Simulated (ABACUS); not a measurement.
**Energy of ZrSiO₄ along an even scaling of the cell**

System: ZrSiO₄ (I4₁/amd, 12 atoms in the cell).
Method: Kohn-Sham DFT of a periodic cell, PBE, PseudoDojo NC SR 0.4.1 PBE standard, no spin polarisation (ABACUS 3.10.1).

The 7 runs differ only in the geometry, by an even scaling of the cell at fixed fractional positions. The structure derives from an entry of the Crystallography Open Database.

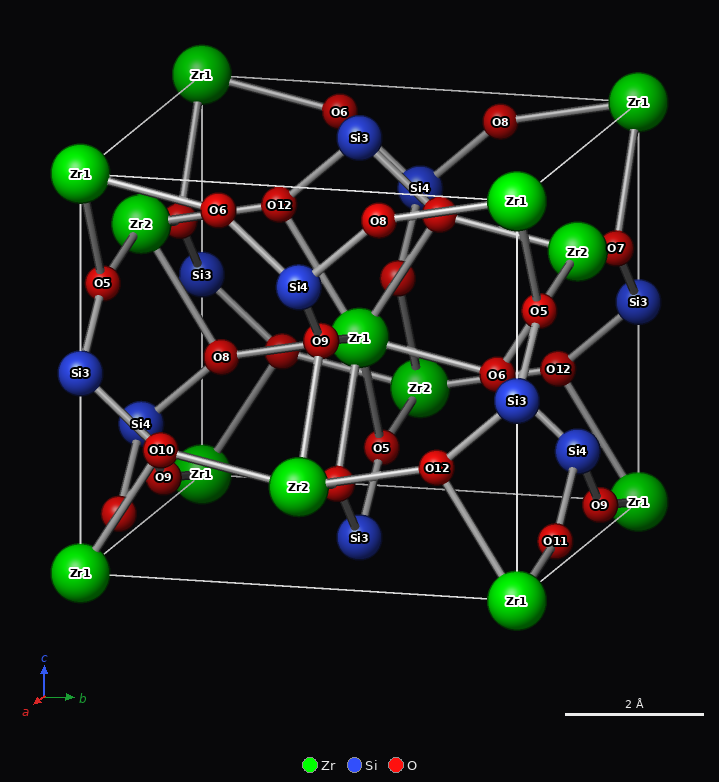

Figure 1. The structure of run 4 (ball-and-stick view of the cell 2 times as large as that of the calculation, set on its symmetry axes, seen slightly off an axis; atoms are numbered from 1 in the order of the input).

### Input of run 4
```
INPUT_PARAMETERS
suffix              ZrSiO4
calculation         scf
basis_type          pw
pseudo_dir          ./
symmetry            1
dft_functional      pbe
ecutwfc             84
pseudo_rcut         7
nspin               1
nbands              48
ks_solver           dav
smearing_method     fd
smearing_sigma      0.00367493
scf_thr             1e-08
scf_nmax            100
mixing_type         broyden
mixing_beta         0.7
cal_force           1
cal_stress          1
kpar                4
```

### File STRU of run 4
```
ATOMIC_SPECIES
Zr 91.2240 Zr.upf
Si 28.0850 Si.upf
O 15.9990 O.upf

LATTICE_CONSTANT
1.8897261246

LATTICE_VECTORS
-3.3035000000 3.3035000000 2.9910000000
3.3035000000 -3.3035000000 2.9910000000
3.3035000000 3.3035000000 -2.9910000000

ATOMIC_POSITIONS
Direct

Zr
0.0
2
0.0000000000 0.0000000000 0.0000000000 1 1 1
0.7500000000 0.2500000000 0.5000000000 1 1 1

Si
0.0
2
0.5000000000 0.5000000000 0.0000000000 1 1 1
0.2500000000 0.7500000000 0.5000000000 1 1 1

O
0.0
8
0.6797000000 0.4958000000 0.8161000000 1 1 1
0.2458000000 0.9297000000 0.3161000000 1 1 1
0.6797000000 0.8636000000 0.1839000000 1 1 1
0.6136000000 0.9297000000 0.6839000000 1 1 1
0.0703000000 0.3864000000 0.3161000000 1 1 1
0.5042000000 0.3203000000 0.1839000000 1 1 1
0.0703000000 0.7542000000 0.6839000000 1 1 1
0.1364000000 0.3203000000 0.8161000000 1 1 1
```

### File KPT of run 4
```
K_POINTS
0
Gamma
6 6 6 0 0 0
```

Command:
```bash
OMP_NUM_THREADS=1 mpirun -np 4 abacus > log
```

Lattice vectors (Å) and fractional positions of run 4:
```
  -3.303500    3.303500    2.991000
   3.303500   -3.303500    2.991000
   3.303500    3.303500   -2.991000
Zr  0.000000  0.000000  0.000000
Zr  0.750000  0.250000  0.500000
Si  0.500000  0.500000  0.000000
Si  0.250000  0.750000  0.500000
O   0.679700  0.495800  0.816100
O   0.245800  0.929700  0.316100
O   0.679700  0.863600  0.183900
O   0.613600  0.929700  0.683900
O   0.070300  0.386400  0.316100
O   0.504200  0.320300  0.183900
O   0.070300  0.754200  0.683900
O   0.136400  0.320300  0.816100
```

Run 2 differs from it as follows:
```diff
--3.3035000000 3.3035000000 2.9910000000
-3.3035000000 -3.3035000000 2.9910000000
-3.3035000000 3.3035000000 -2.9910000000
+-3.2588526350 3.2588526350 2.9505761257
+3.2588526350 -3.2588526350 2.9505761257
+3.2588526350 3.2588526350 -2.9505761257
```

### Results, with one run withheld

```tsv
run	volume per atom (Å³)	free energy per atom, from the lowest run given (meV)	pressure (GPa)	gap on the mesh (eV)
1	10.228	63.70	23.59	5.07
2	10.445	?	?	?
3	10.663	16.75	11.31	4.85
4	10.880	4.97	6.04	4.75
5	11.098	0.00	1.28	4.64
6	11.316	1.17	−3.01	4.54
7	11.533	7.89	−6.89	4.44
```

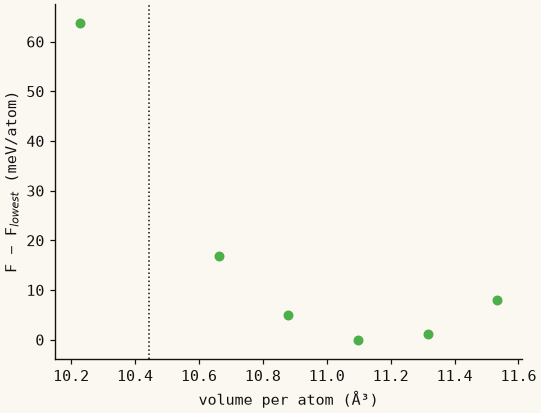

Figure 2. Free energy per atom of the runs given; the dotted line marks run 2.

Estimate the energy of run 2 from the others.

A cubic polynomial in V^(−2/3) (the Birch–Murnaghan form), fitted to the 6 runs given, misses them by at most 0.01 meV per atom. With x = V^(−2/3) − 0.20293 Å⁻², it reads F = 2.985 + 2400 x + 4.4216e+05 x² + 1.9433e+05 x³ (meV per atom). At run 2 it gives 36.10 meV per atom, and the run itself gives 36.06. The slope of the fit gives a pressure −dF/dV of 17.20 GPa there, and the run prints 17.13 GPa. The two needn't agree exactly: the fit is approximate, and the printed stress carries an error of its own. The fit has its minimum at 11.163 Å³ per atom, where V d²F/dV² gives 225 GPa. Cell shape and fractional positions are held, so this is the stiffness under even scaling; the relaxed bulk modulus wasn't computed. The gap on the mesh goes, without turning, from 5.07 eV in run 1 to 4.44 eV in run 7; run 2 has 4.96 eV. These are gaps of this functional on this mesh, which can miss the band edges; they aren't the measured gap.

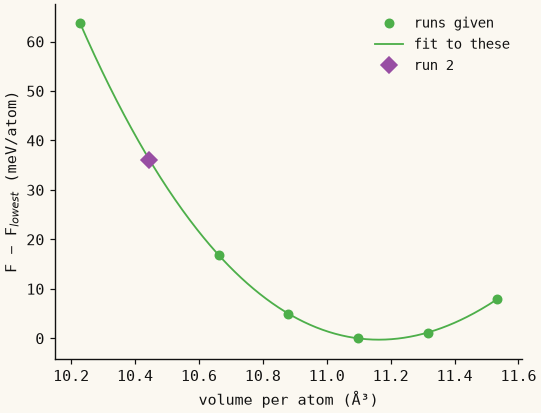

Figure 3. The fit and the withheld run.

### Some lines of the output (run 2)
```
[...]
 E_Fermi        0.8516820694         11.5877290280
 E_Fermi        0.7270684814         9.8922741839
 E_Fermi        0.8337975328         11.3443974246
 E_Fermi        0.8357529536         11.3710022898
 E_Fermi        0.8310016066         11.3063568969
 E_Fermi        0.8316081578         11.3146094490
 E_Fermi        0.8313230524         11.3107303911
 E_Fermi        0.8314123525         11.3119453822
 E_KS(sigma->0) -485.4578539142      -6604.9929520851
 E_Fermi        0.8314363169         11.3122714343
 final etot is -6604.9929521 eV
 EFERMI = 11.312271434 eV
 TOTAL-PRESSURE: 171.344166 KBAR
 !FINAL_ETOT_IS -6604.9929520850573681 eV
```

Time and hardware: 7 timed runs behind this (PBE equation of state; inputs of 12 atoms) took 73 to 84 s of wall time each (median 76 s), on 4 MPI ranks of Intel Xeon 6975P-C (Granite Rapids). The hosts were shared with other jobs, which can slow a run.
